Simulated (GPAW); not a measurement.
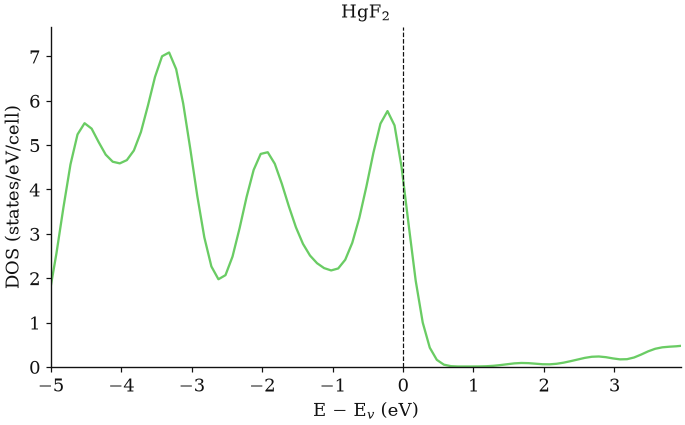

Density of states. Energies are counted from the top of the valence band. The DOS curve is built from the levels of the k mesh with Gaussians 0.55 eV wide, which also blur the band edges; ripples of that width can come from the mesh.

System: fluorite-type HgF₂, space group Fm-3m (No. 225), 3 atoms in the primitive cell.

```
Hg F
1.0
     0.00000    2.79770    2.79770
     2.79770    0.00000    2.79770
     2.79770    2.79770    0.00000
Hg F
1 2
Direct
  0.00000 0.00000 0.00000
  0.75000 0.75000 0.75000
  0.25000 0.25000 0.25000
```

GPAW 26.7.0; PBEsol, PAW data sets generated in the run's folder for this functional, no spin polarisation, no spin-orbit coupling, 8×8×8 k mesh, 800 eV cutoff, Fermi-Dirac smearing of 0.05 eV.

Metal or insulator, going by the density of states?

Answer. There is a gap; over the k points computed it is 0.95 eV (direct to within 0.02 eV).

Where is the tallest peak of the filled states in the window?

Answer. Within the window shown, the tallest peak of the filled states lies 3.3 eV under the valence-band top, at about 7.1 states per eV and cell.

Spin-orbit coupling is left out, which matters for Hg. The cell is under a strain of +1 % (hydrostatic). LDA, GGA and most meta-GGA functionals understate gaps. The cell is at −4 GPa in this functional.

The PBEsol band structure behind this (3 atoms in its input) took 2.5 min (wall time) on one thread of Intel Xeon Platinum 8259CL (Skylake/Cascade Lake). The host was shared with other jobs, which can slow a run.
